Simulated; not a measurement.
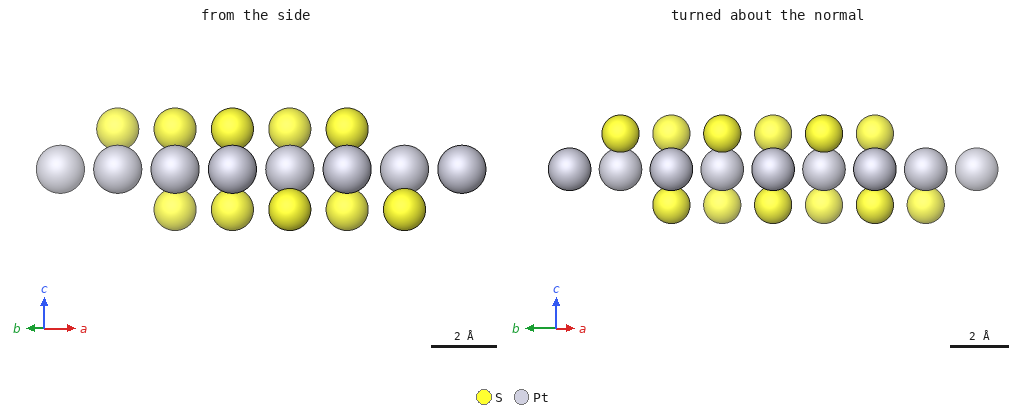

A spheres-only picture of a periodic sheet, seen from the side and turned about the normal. The surface normal points up in side views; the vacuum is left out. 2×3 cells are drawn in the plane, with atoms at the edges repeated.

The cell holds 1 Pt, 2 S. The slab was cut from bulk PtS2 (P-3m1).

Which elements lie outermost on each side?

Answer. The top face ends in S, the bottom face in S. The two faces are alike.

Estimate the thickness.

Answer. About 2.5 Å from the lowest to the highest atom.

What layers make up the slab, from top to bottom?

Answer. Three planes: S / Pt / S.

Method used: DFT PBE+D3(BJ), scalar-relativistic, plane waves, PAW. It ran with 420 eV cutoff, a 9×9×1 grid in reciprocal space, Gaussian smearing of 0.02 eV, no spin polarisation.

At what depth below vacuum (top side) do the band edges lie?

Answer. The valence edge lies 6.38 eV below it (ionisation potential) and the conduction edge 4.54 eV (electron affinity). These are Kohn-Sham band edges, only estimates of the true removal and addition energies, and on cut faces they can belong to dangling-bond states in place of the bulk bands.

The structure comes from a structure based on an entry of the Crystallography Open Database, from which a slab or single sheet was cut. The geometry was optimised with the program, DFT PBE+D3(BJ), scalar-relativistic, plane waves, PAW.

Run time: the PBE+D3(BJ) cell relaxation behind this (3 atoms in its input) took 7.8 s of wall time on 2 threads of Intel Xeon 6975P-C (Granite Rapids), with a peak memory of 0.57 GiB. Command: `dft run input.yaml --threads 2 --pin off --max-ram 4096MiB --backend cpu --events-out ev --progress --plain --runs-dir out`. The host was shared, and the program was a development build.
